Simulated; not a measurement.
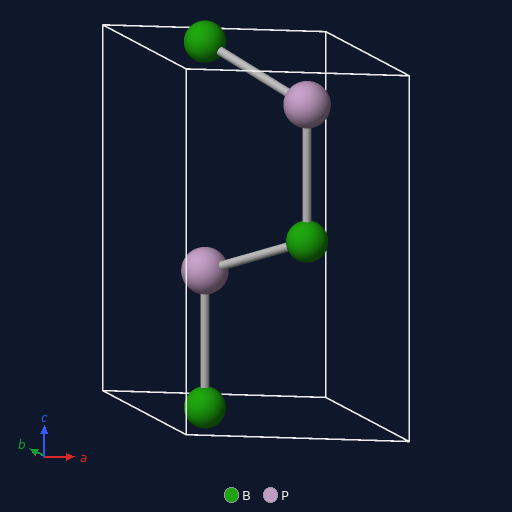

System: BP, space group P6_3mc (No. 186). The picture shows the conventional cell.

Structure:
```yaml
crystal:
  lattice:
    - [3.14071, 0.00000, 0.00000]
    - [-1.57035, 2.71993, 0.00000]
    - [0.00000, 0.00000, 5.21320]
  atoms:
    - { symbol: B, position: [0.66667, 0.33333, 0.50053] }
    - { symbol: B, position: [0.33333, 0.66667, 0.00053] }
    - { symbol: P, position: [0.66667, 0.33333, 0.87447] }
    - { symbol: P, position: [0.33333, 0.66667, 0.37447] }
```

How it was computed, with an electronic-structure code: optical phonons of an insulator on the approach to the zone centre along x, y and z with the field of polar modes, imaginary frequencies are negative; plane waves with PAW datasets. Level: LDA, no spin polarisation.

wave cutoff 420 eV; k mesh 12×12×6; occupations fixed; pressure 3 GPa.

Describe the result: the polar optical modes, transverse and longitudinal, for each direction of approach to the zone centre.

Along x the polar lines lie at 820.8, 831.0, 840.4 cm⁻¹; along y the polar lines lie at 820.8, 831.0, 840.4 cm⁻¹; along z the polar lines lie at 830.0, 831.0 cm⁻¹ (lines above 2 % of the strongest).

```json
{"at": "x", "frequency (cm⁻¹)": "212.2", "degeneracy": "2", "dipole strength ((D/Å)²/amu)": "0"}
{"at": "x", "frequency (cm⁻¹)": "527.9", "degeneracy": "1", "dipole strength ((D/Å)²/amu)": "0"}
{"at": "x", "frequency (cm⁻¹)": "789.4", "degeneracy": "1", "dipole strength ((D/Å)²/amu)": "0"}
{"at": "x", "frequency (cm⁻¹)": "794.7", "degeneracy": "2", "dipole strength ((D/Å)²/amu)": "0"}
{"at": "x", "frequency (cm⁻¹)": "820.8", "degeneracy": "1", "dipole strength ((D/Å)²/amu)": "3"}
{"at": "x", "frequency (cm⁻¹)": "831.0", "degeneracy": "1", "dipole strength ((D/Å)²/amu)": "2.92"}
{"at": "x", "frequency (cm⁻¹)": "840.4", "degeneracy": "1", "dipole strength ((D/Å)²/amu)": "2.92"}
{"at": "y", "frequency (cm⁻¹)": "212.2", "degeneracy": "2", "dipole strength ((D/Å)²/amu)": "0"}
{"at": "y", "frequency (cm⁻¹)": "527.9", "degeneracy": "1", "dipole strength ((D/Å)²/amu)": "0"}
{"at": "y", "frequency (cm⁻¹)": "789.4", "degeneracy": "1", "dipole strength ((D/Å)²/amu)": "0"}
{"at": "y", "frequency (cm⁻¹)": "794.7", "degeneracy": "2", "dipole strength ((D/Å)²/amu)": "0"}
{"at": "y", "frequency (cm⁻¹)": "820.8", "degeneracy": "1", "dipole strength ((D/Å)²/amu)": "3"}
{"at": "y", "frequency (cm⁻¹)": "831.0", "degeneracy": "1", "dipole strength ((D/Å)²/amu)": "2.92"}
{"at": "y", "frequency (cm⁻¹)": "840.4", "degeneracy": "1", "dipole strength ((D/Å)²/amu)": "2.92"}
{"at": "z", "frequency (cm⁻¹)": "212.2", "degeneracy": "2", "dipole strength ((D/Å)²/amu)": "0"}
{"at": "z", "frequency (cm⁻¹)": "527.9", "degeneracy": "1", "dipole strength ((D/Å)²/amu)": "0"}
{"at": "z", "frequency (cm⁻¹)": "789.4", "degeneracy": "1", "dipole strength ((D/Å)²/amu)": "0"}
{"at": "z", "frequency (cm⁻¹)": "794.7", "degeneracy": "2", "dipole strength ((D/Å)²/amu)": "0"}
{"at": "z", "frequency (cm⁻¹)": "830.0", "degeneracy": "1", "dipole strength ((D/Å)²/amu)": "3"}
{"at": "z", "frequency (cm⁻¹)": "831.0", "degeneracy": "2", "dipole strength ((D/Å)²/amu)": "5.84"}
```

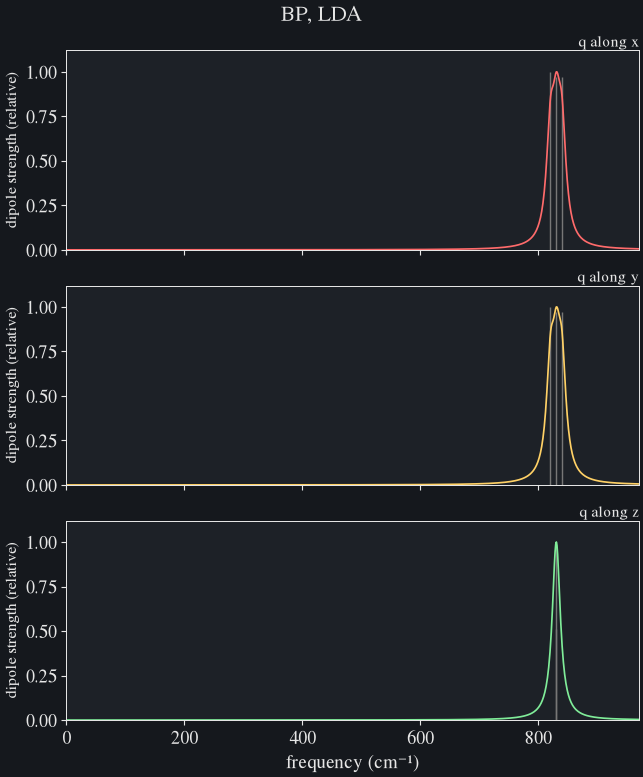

Lines are broadened by Lorentzians of 17 cm⁻¹ full width; each panel is scaled to its strongest line.

Note: a crossing between the sampled k points may be missed; response not fully shown to be converged on the k mesh.

Run time: the LDA phonon run behind this took 98 s of wall time on one thread of Intel Xeon Platinum 8488C (Sapphire Rapids), with a peak memory of 0.87 GiB. Launch command: `dft run input.yaml --threads 1 --pin off --max-ram 3072MiB --backend cpu --events-out ev --progress --plain --runs-dir out`. The host was shared, so the time is rough. The program was a development build.
